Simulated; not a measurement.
**Geometry relaxation, with input and output: SiC (part 2 of 2)**

SiC (P6₃mc, 16 atoms in the cell); DFT PBE, scalar-relativistic, plane waves, PAW, no spin polarisation; cutoff 420 eV, 12×12×2 k-mesh, Gaussian smearing of 0.02 eV. The structure derives from an entry of the Crystallography Open Database. It belongs to a series of runs on one base structure; here: volume × 1.06, shape and atoms relaxed.

Geometry of the input (Å; fractional positions):
```
3.1560  0.0000  0.0000
-1.5780  2.7331  0.0000
0.0000  0.0000  20.6394
Si 0.3333  0.6667  0.2501
Si 0.6667  0.3333  0.7501
Si 0.3333  0.6667  0.6250
Si 0.6667  0.3333  0.1250
Si 0.0000  0.0000  0.0001
Si 0.0000  0.0000  0.5001
Si 0.3333  0.6667  0.8752
Si 0.6667  0.3333  0.3752
C  0.3333  0.6667  0.9689
C  0.6667  0.3333  0.4689
C  0.0000  0.0000  0.0939
C  0.0000  0.0000  0.5939
C  0.3333  0.6667  0.3441
C  0.6667  0.3333  0.8441
C  0.3333  0.6667  0.7187
C  0.6667  0.3333  0.2187
```

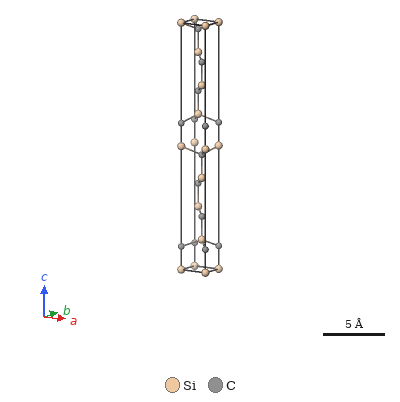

**Figure 1.** The geometry at step 2 of the log (ball-and-stick view of the cell of the calculation, seen slightly off an axis).

**Output, continued**
```
--- Band table (eV; the first three rows and the last of 38) ---
  k-point 0: bands = ["-6.2616", "-5.9905", "-5.9577", "-5.1448", "-5.1278", "-3.8897", "-3.8614", "-2.9589", "0.4386", "1.8069", "1.8419", "4.4071", "4.4270", "7.1088", "7.1340", "7.5197", "7.5197", "7.6118", "7.6118", "7.6929", "7.6929", "7.9712", "7.9712", "8.0333", "8.0333", "8.3898", "8.3898", "8.4475", "8.4475", "8.5929", "8.6213", "8.6213", "13.2074", "13.2783", "13.5781", "13.8418", "13.9638", "14.1895", "14.3497", "14.6495", "15.1981", "15.1981", "15.2624", "15.2624", "15.4711", "15.6663", "15.7413", "15.7413"]
  k-point 1: bands = ["-6.1896", "-6.1896", "-5.6198", "-5.6198", "-4.5409", "-4.5409", "-3.2525", "-3.2525", "0.8506", "0.8506", "3.0595", "3.0595", "5.8076", "5.8076", "7.5502", "7.5502", "7.5502", "7.5502", "7.8094", "7.8094", "7.8094", "7.8094", "8.1643", "8.1643", "8.2167", "8.2167", "8.2167", "8.2167", "8.5679", "8.5679", "8.5679", "8.5679", "13.2372", "13.2372", "13.6885", "13.6885", "14.1735", "14.1735", "14.4132", "14.4132", "15.2323", "15.2323", "15.2323", "15.2323", "15.4585", "15.4585", "15.6832", "15.6832"]
  k-point 2: bands = ["-6.1477", "-5.8776", "-5.8446", "-5.0349", "-5.0176", "-3.7859", "-3.7576", "-2.8630", "0.5394", "1.8888", "1.9239", "4.4362", "4.4568", "6.8488", "6.9413", "6.9837", "7.0173", "7.0892", "7.2961", "7.4197", "7.4823", "7.4867", "7.5436", "7.8352", "7.8829", "8.0002", "8.0305", "8.1913", "8.3158", "8.3632", "8.5191", "8.5707", "13.5775", "13.6585", "13.8865", "14.1482", "14.2251", "14.4469", "14.6205", "14.7923", "14.9199", "15.0389", "15.0540", "15.3332", "15.3927", "15.4104", "15.5346", "15.5679"]
  k-point 37: bands = ["-2.0411", "-2.0411", "-1.9394", "-1.9394", "-1.9179", "-1.9179", "-1.8787", "-1.8787", "1.3442", "1.3442", "1.5733", "1.5733", "1.5852", "1.5852", "1.9774", "1.9774", "2.9967", "2.9967", "3.5486", "3.5486", "3.7759", "3.7759", "4.2352", "4.2352", "5.5706", "5.5706", "5.9520", "5.9520", "6.1323", "6.1323", "6.6776", "6.6776", "12.1728", "12.1728", "12.4325", "12.4325", "13.2559", "13.2559", "14.6095", "14.6095", "14.7051", "14.7051", "16.7338", "16.7338", "17.0314", "17.0314", "17.1364", "17.1364"]
--- Relaxed structure (2 steps of the walk, 2 accepted, 1 SCFs on fresh bases) ---
  F+E_penalty+E_count = -7096.92838246 eV   max|allowed force component| = 7.907e-3 eV/Å   (the final SCF, on the basis selected at the relaxed cell)
  cell:  # Å, volume = 178.0285 Å³
    - [3.155744032244815, -2.886546832221257e-11, -2.4290740432055083e-21]
    - [-1.577872016097409, 2.732954499779581, -2.886578384894473e-21]
    - [-1.588569787824534e-20, -3.096969329496267e-20, 20.64216697566757]
  atoms:
    - { symbol: Si, position: [0.33333333333333326, 0.6666666666666665, 0.2500927280785893] }
    - { symbol: Si, position: [0.6666666666666666, 0.3333333333333333, 0.7500927280785893] }
    - { symbol: Si, position: [0.33333333333333326, 0.6666666666666665, 0.6249993304677529] }
    - { symbol: Si, position: [0.6666666666666666, 0.3333333333333333, 0.1249993304677529] }
    - { symbol: Si, position: [-4.564530600814159e-22, -9.129061201774123e-22, 9.739349435249597e-5] }
    - { symbol: Si, position: [-4.5645306008116745e-22, -9.12906120176753e-22, 0.5000973934943526] }
    - { symbol: Si, position: [0.33333333333333326, 0.6666666666666665, 0.8751949589754657] }
    - { symbol: Si, position: [0.6666666666666666, 0.3333333333333333, 0.3751949589754657] }
    - { symbol: C, position: [0.33333333333333326, 0.6666666666666665, 0.9689203605596476] }
    - { symbol: C, position: [0.6666666666666666, 0.3333333333333333, 0.4689203605596475] }
    - { symbol: C, position: [2.767400560408411e-22, 5.534801120906596e-22, 0.09385562447004232] }
    - { symbol: C, position: [2.7674005604110854e-22, 5.534801120907062e-22, 0.5938556244700423] }
    - { symbol: C, position: [0.33333333333333326, 0.6666666666666665, 0.34411657451007094] }
    - { symbol: C, position: [0.6666666666666666, 0.3333333333333333, 0.8441165745100708] }
    - { symbol: C, position: [0.33333333333333326, 0.6666666666666665, 0.7187230293440787] }
    - { symbol: C, position: [0.6666666666666666, 0.3333333333333333, 0.21872302934407875] }
```

**Trajectory as extended XYZ (Å, eV, eV/Å), 3 frames, from step=1 to step=3**
```
16
Lattice="3.1560 0.0000 0.0000 -1.5780 2.7331 0.0000 0.0000 0.0000 20.6394" Properties=species:S:1:pos:R:3:forces:R:3 step=1 energy=-7096.92840 pressure_GPa=-11.02
Si    0.0000    1.8221    5.1620    0.0000   0.0000  -0.0141
Si    1.5780    0.9110   15.4817    0.0000   0.0000  -0.0141
Si    0.0000    1.8221   12.8995    0.0000   0.0000   0.0044
Si    1.5780    0.9110    2.5798    0.0000   0.0000   0.0044
Si    0.0000    0.0000    0.0019    0.0000   0.0000  -0.0008
Si    0.0000    0.0000   10.3216    0.0000   0.0000  -0.0008
Si    0.0000    1.8221   18.0632    0.0000   0.0000   0.0043
Si    1.5780    0.9110    7.7435    0.0000   0.0000   0.0043
C     0.0000    1.8221   19.9979    0.0000   0.0000  -0.0005
C     1.5780    0.9110    9.6782    0.0000   0.0000  -0.0005
C     0.0000    0.0000    1.9372    0.0000   0.0000  -0.0008
C     0.0000    0.0000   12.2569    0.0000   0.0000  -0.0008
C     0.0000    1.8221    7.1024    0.0000   0.0000   0.0082
C     1.5780    0.9110   17.4221    0.0000   0.0000   0.0082
C     0.0000    1.8221   14.8342    0.0000   0.0000  -0.0007
C     1.5780    0.9110    4.5145    0.0000   0.0000  -0.0007
16
Lattice="3.1557 0.0000 0.0000 -1.5779 2.7330 0.0000 0.0000 0.0000 20.6422" Properties=species:S:1:pos:R:3:forces:R:3 step=2 energy=-7096.92841 pressure_GPa=-11.02
Si    0.0000    1.8220    5.1625    0.0000   0.0000  -0.0075
Si    1.5779    0.9110   15.4835    0.0000   0.0000  -0.0075
Si    0.0000    1.8220   12.9013    0.0000   0.0000  -0.0003
Si    1.5779    0.9110    2.5803    0.0000   0.0000  -0.0003
Si    0.0000    0.0000    0.0020    0.0000   0.0000  -0.0018
Si    0.0000    0.0000   10.3231    0.0000   0.0000  -0.0018
Si    0.0000    1.8220   18.0659    0.0000   0.0000  -0.0020
Si    1.5779    0.9110    7.7448    0.0000   0.0000  -0.0020
C     0.0000    1.8220   20.0006    0.0000   0.0000   0.0013
C     1.5779    0.9110    9.6795    0.0000   0.0000   0.0013
C     0.0000    0.0000    1.9374    0.0000   0.0000   0.0016
C     0.0000    0.0000   12.2585    0.0000   0.0000   0.0016
C     0.0000    1.8220    7.1033    0.0000   0.0000   0.0079
C     1.5779    0.9110   17.4244    0.0000   0.0000   0.0079
C     0.0000    1.8220   14.8360    0.0000   0.0000   0.0008
C     1.5779    0.9110    4.5149    0.0000   0.0000   0.0008
16
Lattice="3.1557 0.0000 0.0000 -1.5779 2.7330 0.0000 0.0000 0.0000 20.6422" Properties=species:S:1:pos:R:3:forces:R:3 step=3 energy=-7096.92838 pressure_GPa=-11.02
Si    0.0000    1.8220    5.1625    0.0000   0.0000  -0.0075
Si    1.5779    0.9110   15.4835    0.0000   0.0000  -0.0075
Si    0.0000    1.8220   12.9013    0.0000   0.0000  -0.0003
Si    1.5779    0.9110    2.5803    0.0000   0.0000  -0.0003
Si    0.0000    0.0000    0.0020    0.0000   0.0000  -0.0018
Si    0.0000    0.0000   10.3231    0.0000   0.0000  -0.0018
Si    0.0000    1.8220   18.0659    0.0000   0.0000  -0.0020
Si    1.5779    0.9110    7.7448    0.0000   0.0000  -0.0020
C     0.0000    1.8220   20.0006    0.0000   0.0000   0.0013
C     1.5779    0.9110    9.6795    0.0000   0.0000   0.0013
C     0.0000    0.0000    1.9374    0.0000   0.0000   0.0016
C     0.0000    0.0000   12.2585    0.0000   0.0000   0.0016
C     0.0000    1.8220    7.1033    0.0000   0.0000   0.0079
C     1.5779    0.9110   17.4244    0.0000   0.0000   0.0079
C     0.0000    1.8220   14.8360    0.0000   0.0000   0.0008
C     1.5779    0.9110    4.5149    0.0000   0.0000   0.0008
```

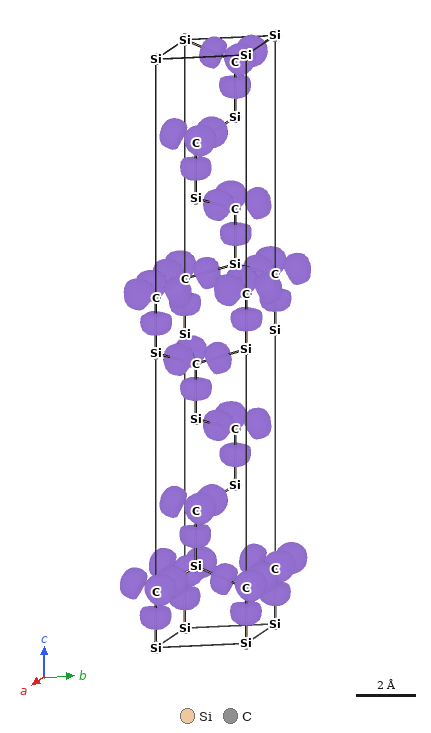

**Figure 2.** Isosurface of the electron localisation function at 0.8 (purple), seen slightly off an axis. Core shells and regions of very low density are left out. Sticks mark near contacts. The outline is the cell set on symmetry axes. Along the contacts the grid gives the following. Si–C (1.93 Å): the ELF peaks at about 0.95 between the atoms, which marks a shared electron pair. The fields are those of the smooth PAW valence density.

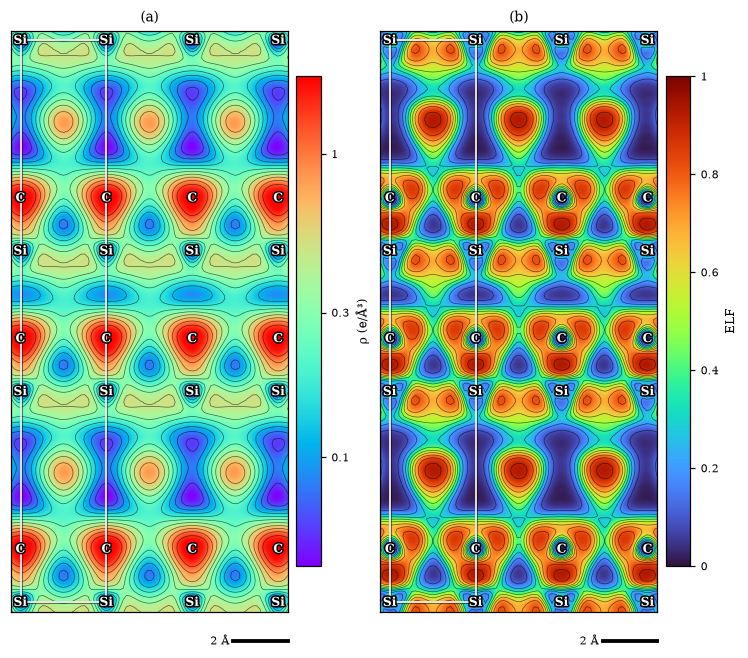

**Figure 3.** (a) valence pseudo-density; (b) ELF on the (010) plane of the conventional cell. Away from the nuclei the density in this plane falls to 0.04 e/Å³ at its lowest.

**Summary**

- outcome: converged
- space group (tolerance 0.01 Å): P6₃mc (186)
- electrons treated: 64
- free energy: −7096.9284 eV
- Fermi energy: 9.520 eV
- gap on the k-point mesh: 1.80 eV
- pressure: −11.02 GPa
- final volume: 178.03 Å³
- largest force (length of the vector) at the end: 0.008 eV/Å
- final cell: a = 3.156 Å, b = 3.156 Å, c = 20.642 Å, α = 90.00°, β = 90.00°, γ = 120.00°
- hardware: 4 threads of AMD EPYC (Zen 3), 189 GiB of memory available, shared host
- wall time: 60 s (CPU time 3.5 min)
- peak memory: 0.72 GiB

**Notes**

The cell is under a tension of 11.0 GPa at this level, so it is not at its volume of zero pressure.
